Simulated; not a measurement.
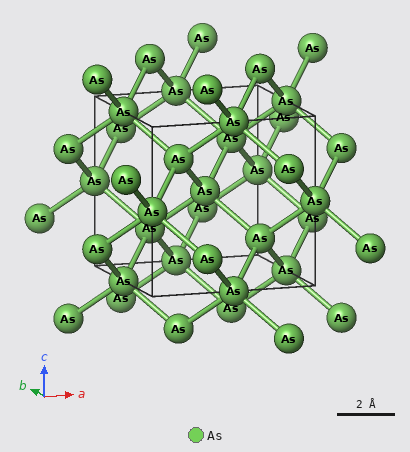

Solid As (a generated structure, set up in Fd-3m), before the relaxation. The picture is a ball-and-stick view of the conventional cell (4 times the calculation's cell), seen slightly off an axis. Lengths and directions refer to the drawn axes.

Case: Ge → As on all its sites, cell and atoms relaxed.

Theory: DFT r2SCAN, scalar-relativistic, plane waves, PAW.

The input:
```yaml
crystal:
  lattice:
    - [0.0, 3.038958262, 3.038958262]
    - [3.038958262, 0.0, 3.038958262]
    - [3.038958262, 3.038958262, 0.0]
  atoms:
    - { symbol: As, position: [0.5, 0.5, 0.5] }
    - { symbol: As, position: [0.75, 0.75, 0.75] }
basis:
  ecutwfc: 500
kpoints:
  mp_grid: { grid: [12, 12, 12] }
hamiltonian:
  xc: r2scan
scf:
  occupations: { method: gaussian, width: 0.1 }
output:
  forces: true
  stress: true
  eigenvalues: true
relax:
  adjacent_minimum: "off"
  f_tol: 0.01
  max_steps: 60
  cell: { stress_tol: 0.1 }
```

Run as
```bash
dft run input.yaml --threads 1 --pin off --max-ram 2560MiB --backend cpu --events-out ev --progress --plain --runs-dir out
```

**Where does the relaxation end?**

No atom moves by more than 0.005 Å relative to the cell. The drawn cell changes as follows: a = b = c 6.078 → 6.052 Å (−0.4 %); the volume changes by −1.3 %. Some distances before and after: As1–As2 2.632 → 2.621 Å. The space group stays Fd-3m (No. 227). The energy falls by 1.0 meV per cell of the calculation in 1 accepted move (2 points after the start). All forces vanish by symmetry, so only the cell relaxes. The pressure goes from −0.52 to 0.08 GPa. At 1 point the geometry stayed and the basis and grid were re-selected for the new cell (energy shift of 0.1 meV per cell of the calculation at most each time). Cost: 25 s on 1 thread of Arm Neoverse V2, with other jobs on the host, peak memory 0.51 GiB.
